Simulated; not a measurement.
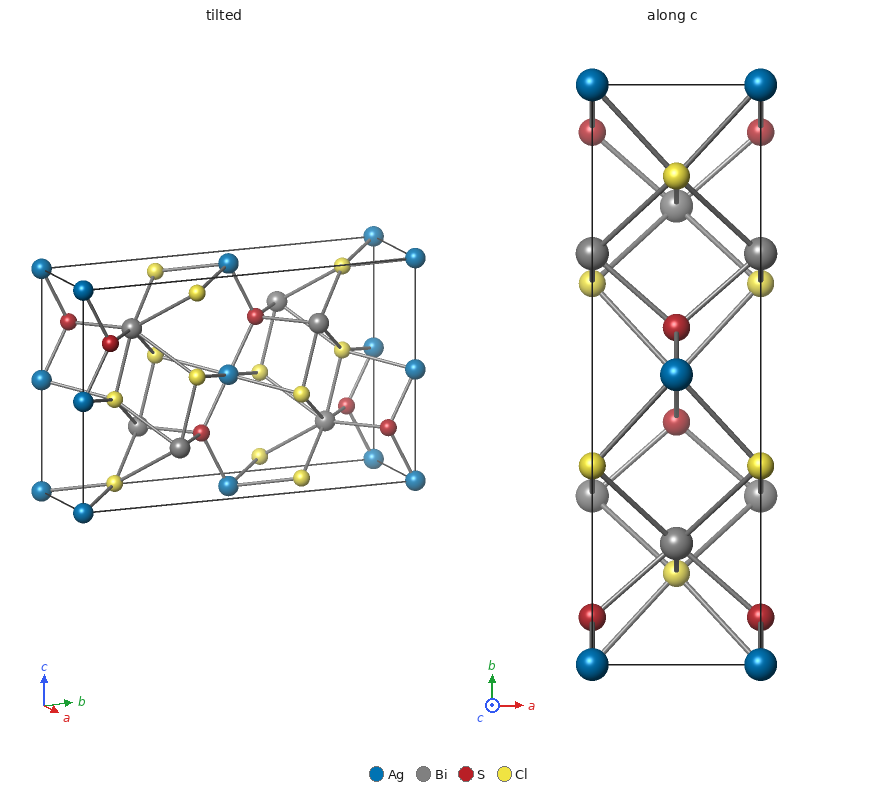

A ball-and-stick rendering, viewed slightly off an axis and along the c axis. The frame is the conventional unit cell; atoms at its boundary are shown with their periodic copies. Cell: a = 4.02 Å, b = 13.84 Å, c = 8.74 Å, α = 90.00°, β = 90.00°, γ = 90.00°.

Origin of the cell: a structure as deposited in the Crystallography Open Database. Earlier steps of the study may have refined or changed the cell and positions. The program was used for an electronic-structure calculation on it.

Q: Give a description of the structure.

A: Formula: AgBiSCl2. Space group Cmcm (No. 63), lattice base-centred orthorhombic. Content of the cell: 4 Ag, 4 Bi, 4 S, 8 Cl (Z = 4). By contacts within bonding range, the coordination numbers are Ag 6, Bi 8, S 4 and Cl 5.

Level of theory and settings: DFT r2SCAN, scalar-relativistic, plane waves, PAW, a basis cut at 500 eV, k-points about 0.20 Å⁻¹ apart, Gaussian smearing of 0.02 eV, no spin polarisation.

Q: Classify it as metallic or gapped, with the value.

A: A semiconductor at this level, with a gap of 1.32 eV, direct.

Q: State the Bader charges by element.

A: Ag +0.53 e; Bi +1.56 e; S -0.78 e; Cl -0.66 e.

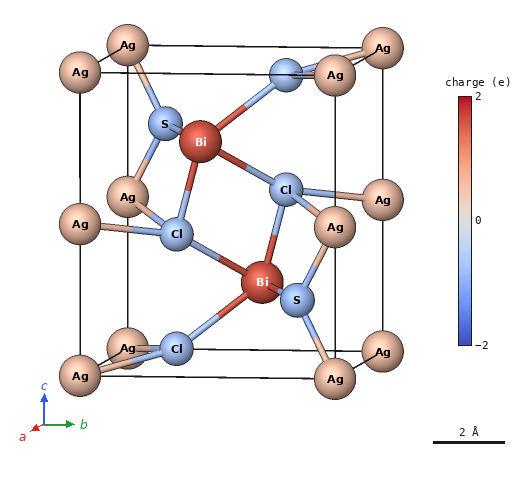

The atoms coloured by those charges. The run's cell of 10 atoms is drawn in a reduced setting, so axes and origin can differ from the first picture.

Q: Can this geometry be taken as optimised?

A: Yes. All forces vanish to within 0.01 eV/Å. The pressure is 0.0 GPa, close to zero.

The r2SCAN single point behind this (10 atoms in its input) needed 9.5 min of wall time on 2 threads (processor not recorded). The command was `dft run input.yaml --threads 2 --pin off --max-ram 5120MiB --backend cpu --events-out ev --progress --plain --runs-dir out`. The program was a development build.
